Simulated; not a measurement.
**Two runs on Ti**

System: Ti (6 atoms in the cell).
Method of run A: DFT LDA, scalar-relativistic, plane waves, PAW, PAW set soft_1, no spin polarisation.

The structure derives from an entry of the Crystallography Open Database. Text and figures count atoms from 1; the logs count them from 0 in places.

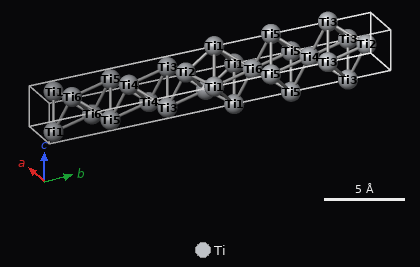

Fig. 1: The structure (ball-and-stick view of the cell 2 times as large as that of the calculation, set on its symmetry axes, seen at an oblique angle; atoms are numbered from 1 in the order of the input). An atom can appear more than once, as a periodic image. Near neighbours in the periodic cell (some may lie outside the picture): Ti has 10 Ti at 2.45 to 2.83 Å; Ti has 12 Ti at 2.83 Å.

Input, run A:
```yaml
crystal:
  lattice:
    - [-2.0005340469, -2.0005340469, 0.0]
    - [2.0005340469, -2.0005340469, 0.0]
    - [-1.0002670234, -1.0002670234, 12.0032042811]
  atoms:
    - { symbol: Ti, position: [-0.458325, 0.0, 0.91665] }
    - { symbol: Ti, position: [0.4583416667, 0.5, 0.0833166667] }
    - { symbol: Ti, position: [-0.1249916667, 0.0, 0.2499833333] }
    - { symbol: Ti, position: [0.291675, 0.5, 0.41665] }
    - { symbol: Ti, position: [-0.2916583333, 0.0, 0.5833166667] }
    - { symbol: Ti, position: [0.1250083333, 0.5, 0.7499833333] }
basis:
  ecutwfc: 520.0
kpoints:
  mp_grid: { grid: [15, 15, 4] }
hamiltonian:
  xc: lda
  pseudopotentials: { kind: paw, paw: { folder: soft_1 } }
scf:
  occupations: { method: gaussian, width: 0.15 }
output:
  forces: true
  stress: true
  eigenvalues: true
```

Command:
```bash
dft run input.yaml --threads 2 --pin off --max-ram 4096MiB --backend cpu --events-out ev --progress --plain --runs-dir out
```

Hardware: 2 threads of Arm Neoverse V1, 24 GiB of memory available, shared host.

Output, shortened to warnings, some set-up lines, iterations and results (run A):
```
Warning: [file] the record states the generating functional pbe (its physics header spells it `PBE`), which answers neither for hamiltonian.xc's functional nor for the lda family's — results may be inconsistent (PPs are generated against a specific XC)
Warning: crystal.symmetry: narrowed to the stabiliser of the k-point mesh — unitary ops 8 → 4; excluded 4 operations that carry a point of the 15×15×4 mesh (shift [0, 0, 0]) off the mesh (the run samples exactly the mesh kpoints.mp_grid names, as under crystal.symmetry.detect: false, and its converged state has the mesh's symmetry, not the crystal's; ε∞, the Born charges and the force constants …
Basis set: ecut = 520 eV, 2583 PW (Γ)
Symmetry: 4 space group operations
k-points: 248 of 900
Initial density: superposition of atomic densities (chi_scale 0.1, normalization cell)
[...]
SCF iter   1: F=—  HF=-14701.957150 eV  |F-HF|=—  |Δ(HF+E_count)|=         —  Δρ=5.73e-2  dr2=4.57e0  ethr=3.10e-3  ⟨swp⟩=5.6  Hψ=37511  notcnv=0
SCF iter   2: F=—  HF=-14701.144984 eV  |F-HF|=—  |Δ(HF+E_count)|=   8.12e-1  Δρ=2.65e-2  dr2=1.02e0  ethr=3.10e-3  ⟨swp⟩=2.2  Hψ=17250  notcnv=0  defer=179
SCF iter   3: F=—  HF=-14700.942195 eV  |F-HF|=—  |Δ(HF+E_count)|=   2.03e-1  Δρ=4.25e-3  dr2=1.84e-2  ethr=1.42e-3  ⟨swp⟩=2.2  Hψ=15349  notcnv=0  defer=179
SCF iter   4: F=—  HF=-14700.943331 eV  |F-HF|=—  |Δ(HF+E_count)|=   1.14e-3  Δρ=1.18e-3  dr2=1.20e-3  ethr=2.56e-5  ⟨swp⟩=2.1  Hψ=14393  notcnv=0  defer=178
SCF iter   5: F=—  HF=-14700.943175 eV  |F-HF|=—  |Δ(HF+E_count)|=   1.56e-4  Δρ=2.09e-4  dr2=8.48e-5  ethr=1.66e-6  ⟨swp⟩=2.0  Hψ=13503  notcnv=0  defer=176
SCF iter   6: F=—  HF=-14700.943162 eV  |F-HF|=—  |Δ(HF+E_count)|=   1.34e-5  Δρ=5.13e-5  dr2=5.86e-6  ethr=1.18e-7  ⟨swp⟩=2.0  Hψ=12663  notcnv=0  defer=174
SCF iter   7: F=—  HF=-14700.943160 eV  |F-HF|=—  |Δ(HF+E_count)|=   1.13e-6  Δρ=1.59e-5  dr2=5.73e-7  ethr=8.14e-9  ⟨swp⟩=2.0  Hψ=13651  notcnv=0  defer=174
SCF iter   8: F=-14700.943160 eV  HF=-14700.943160 eV  |F-HF|=1.31e-8  |Δ(HF+E_count)|=   4.15e-8  Δρ=4.44e-6  dr2=1.92e-8  ethr=1.39e-10  ⟨swp⟩=8.7  Hψ=39174  notcnv=0
SCF 1 converged in 8 iterations: F = -14700.943160 eV  dr2 = 1.92e-8
SCF converged after 8 iterations
Free energy (F): -14700.943160 eV
Harris-Foulkes:  -14700.943160 eV  (|F-HF|=1.31e-8)
Internal energy: -14700.841373 eV  (E = F + TS)
E sigma→0 (E₀):  -14700.892267 eV
Entropy (-TS):   -0.101787 eV (-16.965 meV/atom)
Fermi energy:    14.154850 eV
--- Per-component energies (eV) ---
  E_band       = -855.038263
  E_kinetic    = 1702.711381
  E_local      = -5050.431255  (includes V_loc(G=0)·N_el)
  E_nonlocal   = 393.585051
  E_hartree    = 2015.230626
  E_xc         = -694.204954
  E_vxc        = -874.754487  (∫ρ·V_xc dr)
  E_paw        = -5967.428798  (= ΣΔE_a)
  E_vpaw       = -1056.602360  (= ΣTr[D̂ρ^β])
  E_aug_tail   = -0.000166  (compensation charges beyond the density's cutoff)
  E_ewald      = -7102.258963
  E_core_change = 1.955704  (= ΣΔE_core)
  E_smearing   = -0.101787  (= −TS)
  E_closure    = 0.000000  (closes the sum)
  Σ components = -14700.943160   (vs F -14700.943160, Δ=0.00e0)
--- Forces (eV/Å), atoms counted from 1 ---
  atom   1  Ti    -0.00016519    -0.00016519    -1.19394058
  atom   2  Ti     0.00016519     0.00016519     1.19394058
  atom   3  Ti    -0.00009559    -0.00009559     0.07247673
  atom   4  Ti     0.00013327     0.00013327     0.07120002
  atom   5  Ti    -0.00013327    -0.00013327    -0.07120002
  atom   6  Ti     0.00009559     0.00009559    -0.07247673
  max |Σ_I F_I| component: 2.08e-16 eV/Å
--- Stress (GPa, compression-positive) ---
       -1.426153      -1.072078       0.000403
       -1.072078      -1.426153       0.000403
        0.000403       0.000403       5.961916
  P = ⅓ Tr σ = 1.0365 GPa (10.365 kbar)
```

The input of run B differs as follows (lines with − go, lines with + come):
```diff
-  ecutwfc: 520.0
+  xc_grid: 1
+  dispersion: d3bjatm
+accuracy: medium
```

Predict how the results change.

The total energies belong to different models, so their difference says nothing on which is more stable or more accurate. The pressure goes from 1.04 to −4.47 GPa. The number of SCF iterations is the same. The plane waves at Γ go from 2583 to 1901.

Output, shortened to warnings, some set-up lines, iterations and results (run B):
```
Warning: [file] the record states the generating functional pbe (its physics header spells it `PBE`), which answers neither for hamiltonian.xc's functional nor for the lda family's — results may be inconsistent (PPs are generated against a specific XC)
Warning: crystal.symmetry: narrowed to the stabiliser of the k-point mesh — unitary ops 8 → 4; excluded 4 operations that carry a point of the 15×15×4 mesh (shift [0, 0, 0]) off the mesh (the run samples exactly the mesh kpoints.mp_grid names, as under crystal.symmetry.detect: false, and its converged state has the mesh's symmetry, not the crystal's; ε∞, the Born charges and the force constants …
Warning: the engine holds no damping parameters fitted to this dispersion correction and functional, so the run takes those fitted to pbe (hamiltonian.dispersion, under Limitations)
Basis set: ecut = 420 eV, 1901 PW (Γ)
Symmetry: 4 space group operations
k-points: 248 of 900
Initial density: superposition of atomic densities (chi_scale 0.1, normalization cell)
[...]
SCF iter   1: F=—  HF=-14705.497235 eV  |F-HF|=—  |Δ(HF+E_count)|=         —  Δρ=5.74e-2  dr2=4.58e0  ethr=3.10e-3  ⟨swp⟩=5.6  Hψ=37349  notcnv=0
SCF iter   2: F=—  HF=-14704.684092 eV  |F-HF|=—  |Δ(HF+E_count)|=   8.13e-1  Δρ=2.65e-2  dr2=1.02e0  ethr=3.10e-3  ⟨swp⟩=2.2  Hψ=17243  notcnv=0  defer=179
SCF iter   3: F=—  HF=-14704.482310 eV  |F-HF|=—  |Δ(HF+E_count)|=   2.02e-1  Δρ=4.27e-3  dr2=1.86e-2  ethr=1.42e-3  ⟨swp⟩=2.2  Hψ=15345  notcnv=0  defer=179
SCF iter   4: F=—  HF=-14704.483085 eV  |F-HF|=—  |Δ(HF+E_count)|=   7.75e-4  Δρ=1.17e-3  dr2=1.21e-3  ethr=2.58e-5  ⟨swp⟩=2.1  Hψ=13773  notcnv=0  defer=178
SCF iter   5: F=—  HF=-14704.482920 eV  |F-HF|=—  |Δ(HF+E_count)|=   1.64e-4  Δρ=2.10e-4  dr2=8.52e-5  ethr=1.68e-6  ⟨swp⟩=2.0  Hψ=13488  notcnv=0  defer=176
SCF iter   6: F=—  HF=-14704.482907 eV  |F-HF|=—  |Δ(HF+E_count)|=   1.33e-5  Δρ=5.10e-5  dr2=5.88e-6  ethr=1.18e-7  ⟨swp⟩=2.0  Hψ=12658  notcnv=0  defer=174
SCF iter   7: F=—  HF=-14704.482906 eV  |F-HF|=—  |Δ(HF+E_count)|=   1.14e-6  Δρ=1.58e-5  dr2=5.64e-7  ethr=8.16e-9  ⟨swp⟩=2.0  Hψ=13643  notcnv=0  defer=174
SCF iter   8: F=-14704.482906 eV  HF=-14704.482906 eV  |F-HF|=1.25e-8  |Δ(HF+E_count)|=   4.07e-8  Δρ=4.41e-6  dr2=1.83e-8  ethr=1.39e-10  ⟨swp⟩=8.6  Hψ=38944  notcnv=0
SCF 1 converged in 8 iterations: F = -14704.482906 eV  dr2 = 1.83e-8
SCF converged after 8 iterations
Free energy (F): -14704.482906 eV
Harris-Foulkes:  -14704.482906 eV  (|F-HF|=1.25e-8)
Internal energy: -14704.381117 eV  (E = F + TS)
E sigma→0 (E₀):  -14704.432011 eV
Entropy (-TS):   -0.101789 eV (-16.965 meV/atom)
Fermi energy:    14.155062 eV
--- Per-component energies (eV) ---
  E_band       = -855.031699
  E_kinetic    = 1702.781461
  E_local      = -5050.444788  (includes V_loc(G=0)·N_el)
  E_nonlocal   = 393.521720
  E_hartree    = 2015.236243
  E_xc         = -694.233484
  E_vxc        = -874.793885  (∫ρ·V_xc dr)
  E_paw        = -5967.393634  (= ΣΔE_a)
  E_vpaw       = -1056.560732  (= ΣTr[D̂ρ^β])
  E_aug_tail   = -0.000458  (compensation charges beyond the density's cutoff)
  E_ewald      = -7102.258963
  E_disp       = -3.544920  (pairwise vdW)
  E_core_change = 1.955704  (= ΣΔE_core)
  E_smearing   = -0.101789  (= −TS)
  E_closure    = -0.000000  (closes the sum)
  Σ components = -14704.482906   (vs F -14704.482906, Δ=0.00e0)
--- Forces (eV/Å), atoms counted from 1 ---
  atom   1  Ti    -0.00016613    -0.00016613    -1.19680693
  atom   2  Ti     0.00016613     0.00016613     1.19680693
  atom   3  Ti    -0.00009539    -0.00009539     0.07345782
  atom   4  Ti     0.00013344     0.00013344     0.07125331
  atom   5  Ti    -0.00013344    -0.00013344    -0.07125331
  atom   6  Ti     0.00009539     0.00009539    -0.07345782
  max |Σ_I F_I| component: 2.08e-16 eV/Å
--- Stress (GPa, compression-positive) ---
       -6.921238      -1.028829       0.000384
       -1.028829      -6.921238       0.000384
        0.000384       0.000384       0.439886
  P = ⅓ Tr σ = -4.4675 GPa (-44.675 kbar)
```

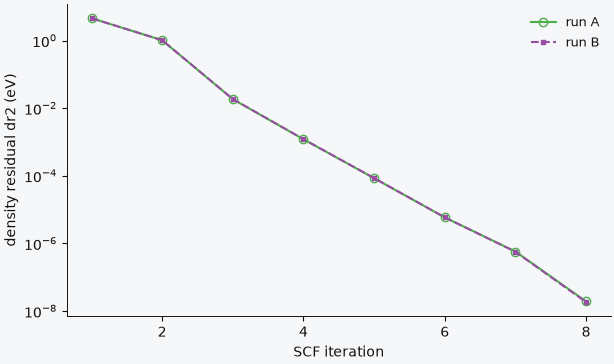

Fig. 2: Convergence of the two runs: density residual dr2 against the SCF iteration. Run A takes 8 iterations in all, and run B takes 8.

The two runs side by side:

| quantity | run A | run B |
| --- | --- | --- |
| outcome | converged | converged |
| free energy per atom (eV) | −2450.1572 | −2450.7472 |
| energy per atom, smearing taken to zero (eV) | −2450.1487 | −2450.7387 |
| gap on the mesh (eV) | 0.00 | 0.00 |
| pressure (GPa) | 1.04 | −4.47 |
| largest force (eV/Å) | 1.194 | 1.197 |
| SCF iterations | 8 | 8 |
| irreducible k-points | 248 | 248 |
| plane waves at Γ | 2583 | 1901 |
| wall time (shared host) | 47 s | 33 s |

For run A: Warnings: the PAW datasets were made with another functional; the k-point mesh lowers the symmetry that the run can use. For run B: Warnings: the PAW datasets were made with another functional; the k-point mesh lowers the symmetry that the run can use; the dispersion correction has no parameters fitted for this combination and takes those fitted for PBE.
